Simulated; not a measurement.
# Calculations on Rb3Sb

Part 1: A change

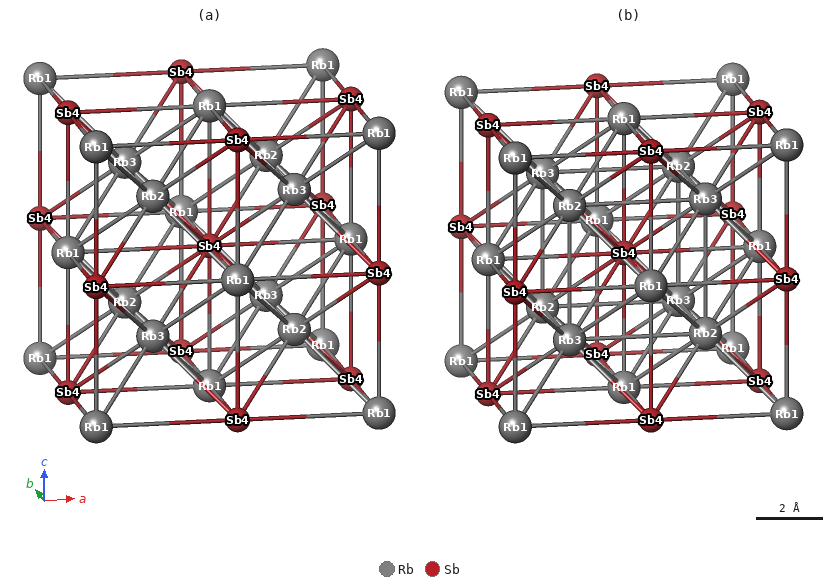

Left: a symmetric starting cell of Rb3Sb. Right: the same structure after one change, at the same scale. The picture is a ball-and-stick view of the conventional cell (4 times the calculation's cell), seen slightly off an axis. Lengths and directions refer to the drawn axes.

Method: DFT PBE, scalar-relativistic, plane waves, PAW. Settings: plane-wave cutoff 420 eV; k-point mesh 8 × 8 × 8; occupations gaussian; smearing width 0.05 eV; no spin polarisation.

> Which change leads from the left to the right?

All lengths are scaled by −4.0 % (volume −11.5 %), the atoms keeping their fractional coordinates. No relaxation follows. The starting cell wasn't computed here and needn't be at equilibrium, so the pressure needn't be due to the change alone.

> What does the change do?

Near-neighbour distances before and after: Rb–Rb 4.432 → 4.255 Å, Rb–Sb 4.432 → 4.255 Å, Rb–Rb 3.838 → 3.685 Å, Rb–Sb 3.838 → 3.685 Å. The space group stays Fm-3m (No. 225). The pressure is 2.4 GPa (not all of it need come from the change, since the unchanged cell can be under pressure at this level too). All forces vanish by symmetry.

Part 2: A change

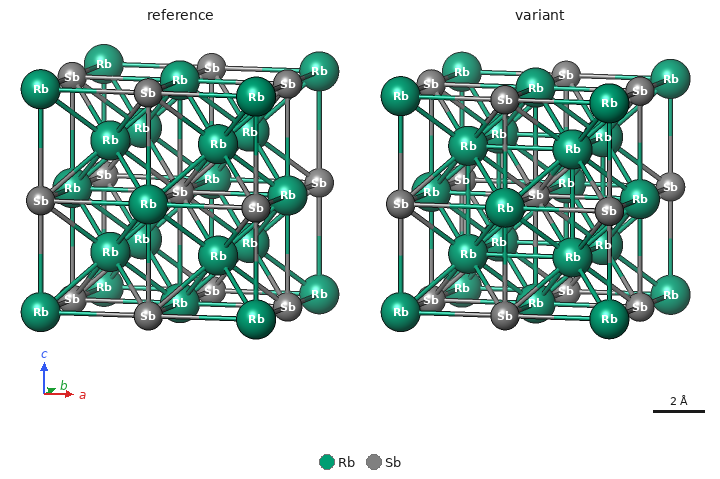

Left: a symmetric starting cell of Rb3Sb. Right: the same structure after one change, at the same scale. A ball-and-stick model of the conventional cell (4 times the calculation's cell), seen slightly off an axis. Lengths and directions refer to the drawn axes.

Level of theory: DFT PBE, scalar-relativistic, plane waves, PAW. (plane-wave cutoff 420 eV; k-point mesh 8 × 8 × 8; occupations gaussian; smearing width 0.05 eV; no spin polarisation)

What distinguishes the right structure from the left one?

Answer. All lengths are scaled by −3.1 % (volume −9.1 %), the atoms keeping their fractional coordinates. No relaxation follows. The starting cell wasn't computed here and needn't be at equilibrium, so the pressure needn't be due to the change alone.

How do the computed properties respond?

Answer. The pressure is 1.9 GPa (not all of it need come from the change, since the unchanged cell can be under pressure at this level too). All forces vanish by symmetry. Some distances before and after: Rb–Rb 4.432 → 4.293 Å, Rb–Sb 4.432 → 4.293 Å, Rb–Sb 3.838 → 3.718 Å, Rb–Rb 3.838 → 3.718 Å. The space group stays Fm-3m (No. 225).

Part 3: Distortion

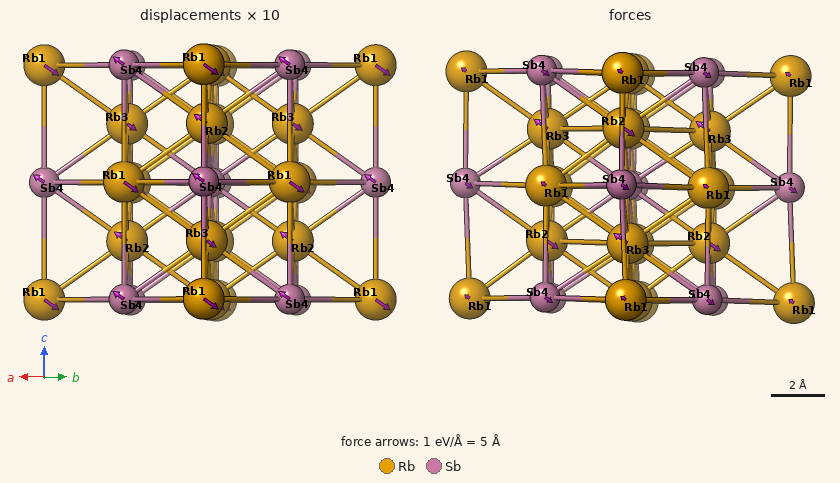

Left: a symmetric starting cell of Rb$_{3}$Sb, with purple arrows for the displacements applied to it (without the part that the change of the cell carries along). Right: the displaced structure with the computed forces. Besides, the cell is strained by −1.2 % along [1 −1 1] and −4.2 % across it (volume −9.2 %). A ball-and-stick model of the conventional cell (4 times the calculation's cell), seen from a free direction. Lengths and directions refer to the drawn axes.

Level of theory: DFT PBE, scalar-relativistic, plane waves, PAW. Set-up: plane-wave cutoff 420 eV; k-point mesh 8 × 8 × 8; occupations gaussian; smearing width 0.05 eV; no spin polarisation.

**How do the forces relate to the distortion?**

Atoms are displaced by up to 0.07 Å (root mean square over those that move 0.06 Å) relative to the cell: Rb1 0.07 Å along [−1 1 −1], Sb4 0.05 Å along [1 −1 1]. No relaxation follows. The starting cell wasn't computed here and needn't be at equilibrium, so the pressure needn't be due to the change alone. The pressure is 1.9 GPa (not all of it need come from the change, since the unchanged cell can be under pressure at this level too). The principal stresses (compression positive) are 1.3 GPa along [1 −1 1] and 2.3 GPa across it. The largest force is 0.13 eV/Å, on Rb3, along [1 −1 1]. The forces mostly point back along the displacements (cosine −0.90). Near-neighbour distances before and after: Rb–Sb 4.432 → 4.219 to 4.367 Å, Rb–Rb 4.432 → 4.228 to 4.357 Å, Rb–Rb 3.838 → 3.648 to 3.926 Å, Rb–Sb 3.838 → 3.692 to 3.785 Å. The space group (tolerance 0.01 Å) goes from Fm-3m (No. 225) to R3m (No. 160).

Cost: 3 timed runs behind this (PBE single point; inputs of 4 atoms) took 8.7 to 32 s of wall time each, on one thread (processor not recorded). The program was a development build.
